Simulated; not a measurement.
A periodic structure is given below.

```
Ga O
1.0
    12.45517    0.00000    0.00000
     0.00000    3.08346    0.00000
    -1.39213    0.00000    5.71034
Ga O
8 12
Direct
  0.08991 0.00000 0.79472
  0.41009 0.50000 0.20528
  0.15850 0.50000 0.31418
  0.34150 0.00000 0.68582
  0.58991 0.50000 0.79472
  0.91009 0.00000 0.20528
  0.65850 0.00000 0.31418
  0.84150 0.50000 0.68582
  0.16349 0.00000 0.10920
  0.33651 0.50000 0.89080
  0.17370 0.00000 0.56436
  0.32630 0.50000 0.43564
  0.49602 0.00000 0.25670
  0.00398 0.50000 0.74330
  0.66349 0.50000 0.10920
  0.83651 0.00000 0.89080
  0.67370 0.50000 0.56436
  0.82630 0.00000 0.43564
  0.99602 0.50000 0.25670
  0.50398 0.00000 0.74330
```

Q: Describe what this structure looks like.

A: Formula: Ga$_{2}$O$_{3}$. It is base-centred monoclinic, space group C2/m (No. 12). Cell content 8 Ga, 12 O; Z = 4. Ga takes two kinds of site: 4i with four O in a distorted tetrahedral arrangement at 1.86 to 1.90 Å; 4i with six O in a distorted octahedral arrangement at 1.97 to 2.11 Å. O takes three kinds of site: 4i with three Ga at 1.86 to 1.97 Å; 4i with four Ga in a distorted tetrahedral arrangement at 1.90 to 2.11 Å; 4i with three Ga in a distorted trigonal planar arrangement at 1.86 to 1.97 Å. The bonds build a three-dimensional framework.

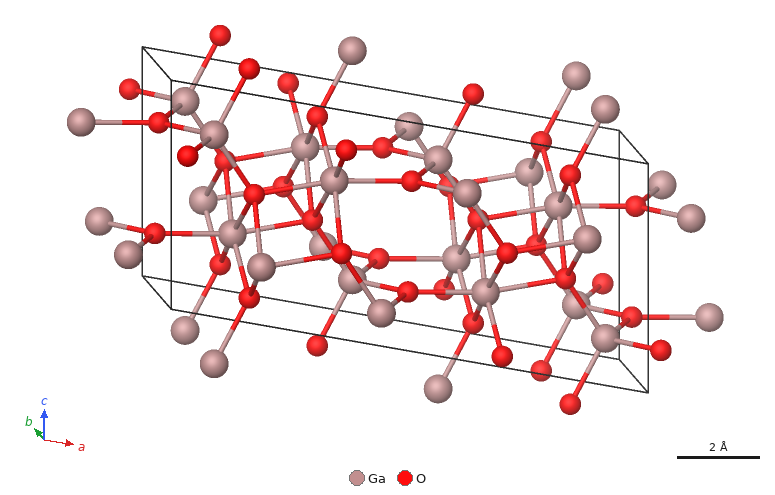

Drawn in the ball-and-stick manner and seen slightly off an axis. The parallelepiped is the conventional unit cell. The bonded neighbours beyond the faces are included. Colours: gallium pink, oxygen red.

Starting structure: a measured structure from the Crystallography Open Database. Atoms and cell were optimised with DFT PBE, scalar-relativistic, plane waves, PAW.

The PBE cell relaxation behind this (10 atoms in its input) needed 2.6 min on 2 threads of Arm Neoverse V2, with a peak memory of 0.91 GiB. The command was `dft run input.yaml --threads 2 --pin off --max-ram 6144MiB --backend cpu --events-out ev --progress --plain --runs-dir out`. The host was shared, so the time is rough. The program was a development build.
